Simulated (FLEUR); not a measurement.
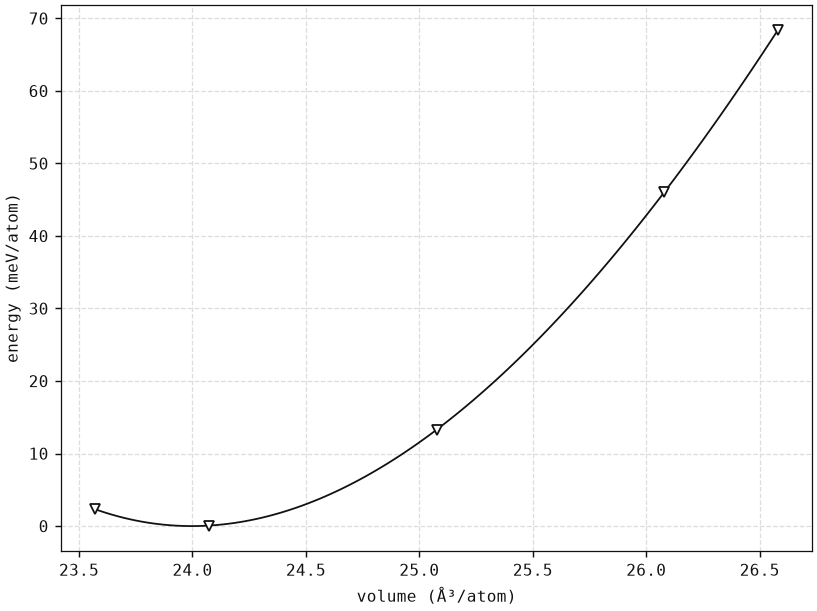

The picture above shows the energy against volume for LaS, space group Fm-3m (No. 225).

The given structure:
```cif
data_structure
_symmetry_space_group_name_H-M 'P 1'
_symmetry_Int_Tables_number 1
_cell_length_a 4.1394
_cell_length_b 4.1394
_cell_length_c 4.1394
_cell_angle_alpha 60.000
_cell_angle_beta 60.000
_cell_angle_gamma 60.000
_cell_volume 50.15
loop_
_atom_site_label
_atom_site_type_symbol
_atom_site_fract_x
_atom_site_fract_y
_atom_site_fract_z
_atom_site_occupancy
La1 La 0.00000 0.00000 0.00000 1
S1 S 0.50000 0.50000 0.50000 1
```

Method: all-electron LAPW DFT, no spin polarisation; energies at scaled volumes of the given cell, shape and fractions fixed, counted from the fit's minimum, third-order Birch-Murnaghan fit (FLEUR MaX-R8.1 (later development tree)). Level: LDA.

- k mesh: 8×8×8
- occupations: Fermi–Dirac
- smearing width: 0.05 eV
- potentials: all electron
- program settings: basis FLAPW, kmax 4.6 1/bohr

This calculation gives: equilibrium volume 24.00 Å³/atom and bulk modulus 95.2 GPa.

Now La is replaced by Mg on all its sites, which gives MgS in the same structure. What happens?

The equilibrium volume falls from 24.00 to 16.86 Å³/atom (−30 %) and the bulk modulus falls from 95.2 to 83.4 GPa (−12 %).

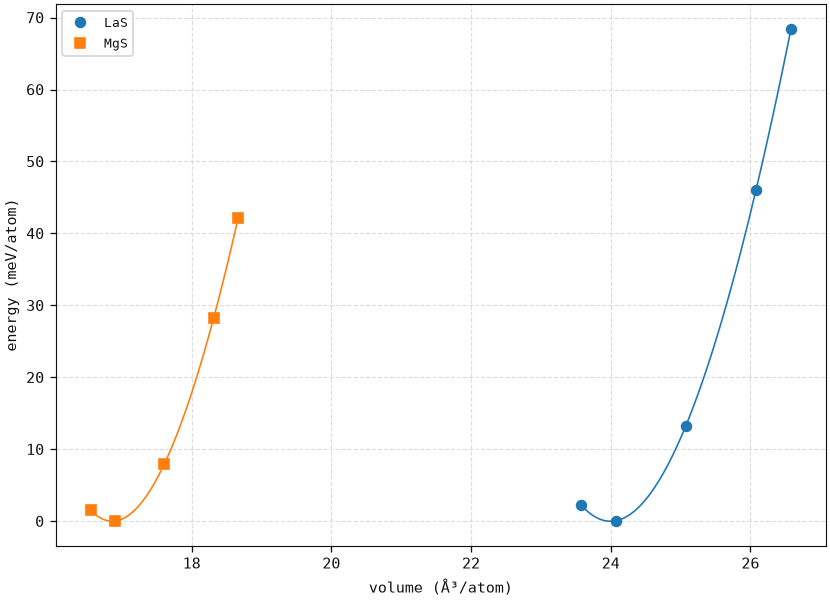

The two results together.

V0 and the bulk modulus come from third-order Birch–Murnaghan fits.
